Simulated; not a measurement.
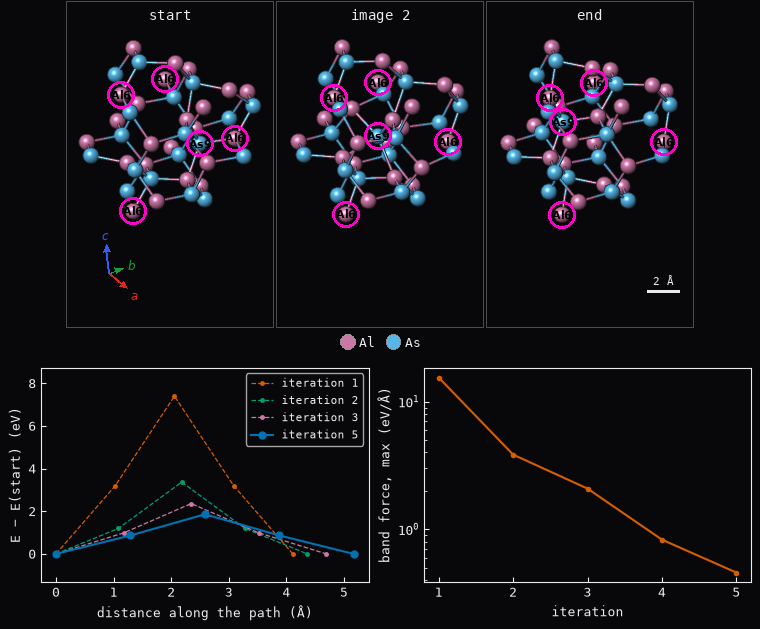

NEB run on a defect cell of composition Al$_{8}$As$_{7}$ (cell charge +3) with an As vacancy (15 atoms in the cell). Images are numbered from 0 (start) to 4 (end). The plot follows the band through its iterations. The picture is a ball-and-stick view of the atoms within 6.2 Å of the middle of the path, seen slightly off an axis. The atoms that move most are ringed. Bonds to atoms that aren't drawn are left out.

Level of theory: DFT PBEsol, scalar-relativistic, plane waves, PAW.

The input:
```yaml
crystal:
  lattice:
    - [2.0016620188, -3.4669803162, 6.5804237599]
    - [2.0016620188, -3.4669803162, -6.5804237599]
    - [4.0033240377, 6.9339606324, 0.0]
  atoms:
    - { symbol: Al, position: [0.2933593421, 0.371774377, 0.1651337191] }
    - { symbol: Al, position: [0.8296900524, 0.8331437367, 0.1628337891] }
    - { symbol: Al, position: [0.3410349011, 0.3437478381, 0.6700626176] }
    - { symbol: Al, position: [0.8263147795, 0.8290277165, 0.6700626176] }
    - { symbol: Al, position: [0.9797700055, 0.4612004372, 0.3623071858] }
    - { symbol: Al, position: [0.4011067486, 0.8825371803, 0.3623071858] }
    - { symbol: Al, position: [0.9328720496, 0.3994466958, 0.8323187453] }
    - { symbol: Al, position: [0.3915511582, 0.880845103, 0.7723962612] }
    - { symbol: As, position: [0.0124808024, 0.6405323786, 0.1530131809] }
    - { symbol: As, position: [0.5352295548, 0.1662605468, 0.6721057921] }
    - { symbol: As, position: [0.0058452453, 0.6368762373, 0.6721057921] }
    - { symbol: As, position: [0.1016457916, 0.2221705519, 0.3376933828] }
    - { symbol: As, position: [0.6155228309, 0.7360475911, 0.3376933828] }
    - { symbol: As, position: [0.113296676, 0.2116479234, 0.8249445994] }
    - { symbol: As, position: [0.6033199774, 0.7350351042, 0.8383550816] }
total_charge: 3
basis:
  ecutwfc: 420
kpoints:
  mp_grid: { grid: [4, 4, 4] }
hamiltonian:
  xc: pbesol
scf:
  occupations: { method: gaussian, width: 0.05 }
output:
  forces: true
neb:
  images: 3
  f_tol: 0.05
  max_iterations: 5
  order_check: false
  final_atoms:
    - { symbol: Al, position: [0.3296903461, 0.333143663, 0.1628340092] }
    - { symbol: Al, position: [0.7933591481, 0.8717745045, 0.1651336526] }
    - { symbol: Al, position: [0.3263146563, 0.3290276559, 0.6700625743] }
    - { symbol: Al, position: [0.8410349184, 0.843747918, 0.6700625743] }
    - { symbol: Al, position: [0.9011068905, 0.3825374921, 0.3623071459] }
    - { symbol: Al, position: [0.4797696538, 0.9612002554, 0.3623071459] }
    - { symbol: Al, position: [0.8915513014, 0.3808449629, 0.7723962643] }
    - { symbol: Al, position: [0.4328719774, 0.8994466122, 0.8323185896] }
    - { symbol: As, position: [-0.4875190324, 0.1405322305, 0.1530131982] }
    - { symbol: As, position: [0.5058453037, 0.1368763365, 0.6721058142] }
    - { symbol: As, position: [0.0352294777, 0.6662605105, 0.6721058142] }
    - { symbol: As, position: [0.1155227804, 0.2360476959, 0.3376933416] }
    - { symbol: As, position: [0.6016456458, 0.7221705612, 0.3376933416] }
    - { symbol: As, position: [0.1033202267, 0.2350351504, 0.8383553771] }
    - { symbol: As, position: [0.6132966215, 0.7116478689, 0.8249444904] }
```

Run as
```bash
dft run input.yaml --threads 4 --pin off --max-ram 9216MiB --backend cpu --events-out ev --progress --plain --runs-dir out
```

Q: Judge this run.

A: The result isn't final. The band hadn't converged when the run stopped after 5 iterations. The largest component of the band force went from 15 to 0.46 eV/Å. The barrier read from it is provisional: over the last two iterations the highest image moved from 2.36 eV to 1.86 eV. The first iteration put the highest image at 7.40 eV. The barrier is about 1.86 eV in both directions, with image 2 at the top; the ends have the same energy.

Limits of the set-up: the periodic images lie only 7.7 Å apart, so the values are limited by the cell's size; the cell is charged, on a uniform background, and energies carry no finite-size correction.

Timing: the PBEsol path search behind this (15 atoms in its input) lasted 9.4 min of wall time on 4 threads of AMD EPYC 7R43 (Zen 3), with a peak memory of 3.1 GiB. The host was shared with other jobs. The program was a development build.
